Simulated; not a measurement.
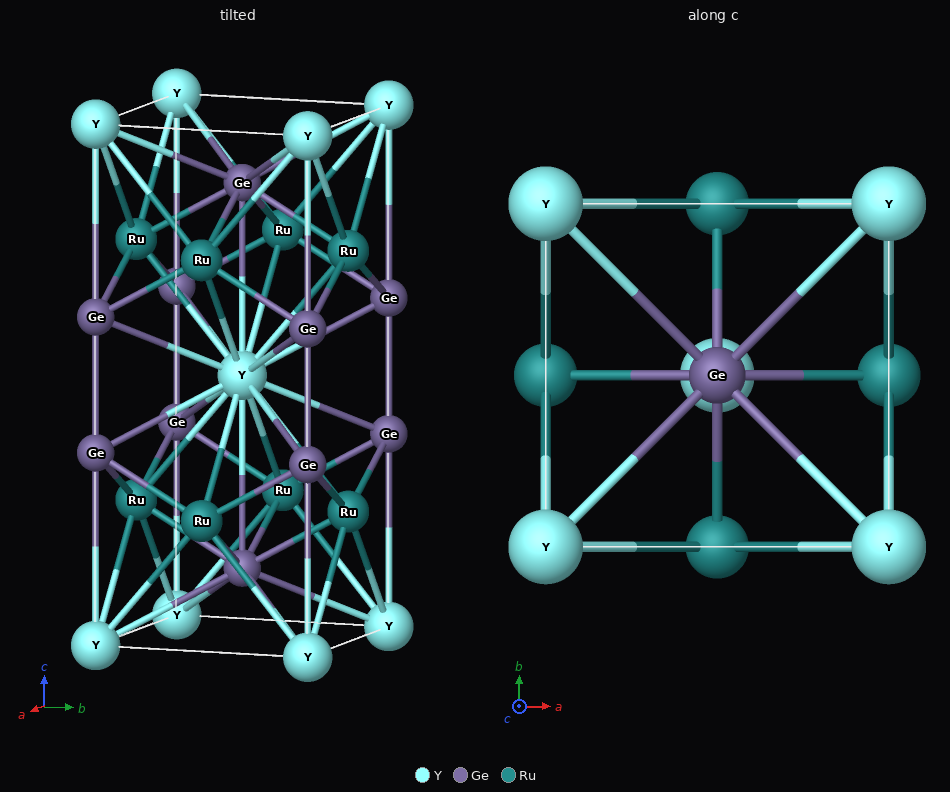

An orthographic ball-and-stick view of the structure, slightly off an axis and along the c axis. The box is the conventional unit cell; atoms on or close to its faces, edges and corners are drawn wherever they repeat.

YGe2Ru2, ThCr₂Si₂ type, space group I4/mmm (No. 139), a = 4.262 Å, b = 4.262 Å, c = 9.892 Å, α = 90.00°, β = 90.00°, γ = 90.00°. The structure comes from a structure as deposited in the Crystallography Open Database. Earlier steps of the study may have refined or changed the cell and positions. It was the input of a calculation with the program.

This one geometry was computed with an electronic-structure code (DFT, plane waves, PAW) at three levels of theory: r2SCAN, PBE and LDA.

### Which level gives the highest pressure at this volume, and what does that say about its equilibrium volume?

Highest: PBE (0.0 GPa), which points to the largest equilibrium volume. Lowest, with the smallest volume: LDA (-9.0 GPa). Levels within 0.5 GPa of each other can't be told apart.

### How does the band gap change with the level of theory?

All levels give a metal.

### Collect the results in a table.

| level | cutoff (eV) | k-mesh of the run's cell | gap (eV) | pressure (GPa) |
| --- | --- | --- | --- | --- |
| r2SCAN | 500 | 12×12×12 | metal | -3.1 |
| PBE | 420 | 12×12×12 | metal | 0.0 |
| LDA | 420 | 12×12×12 | metal | -9.0 |

Gaps are taken on the k-mesh or band path of each run.

Wall times with 5 atoms in the input: LDA single point, 6.8 min; PBE single point, 6.8 min; r2SCAN single point, 11 min. They ran on one thread of Intel Xeon at 2.5 GHz (Skylake/Cascade Lake). Launch command: `dft run input.yaml --threads 1 --pin off --max-ram 2560MiB --backend cpu --events-out ev --progress --plain --runs-dir out`. This isn't a like-for-like benchmark. The hosts were shared with other jobs. The program was a development build.
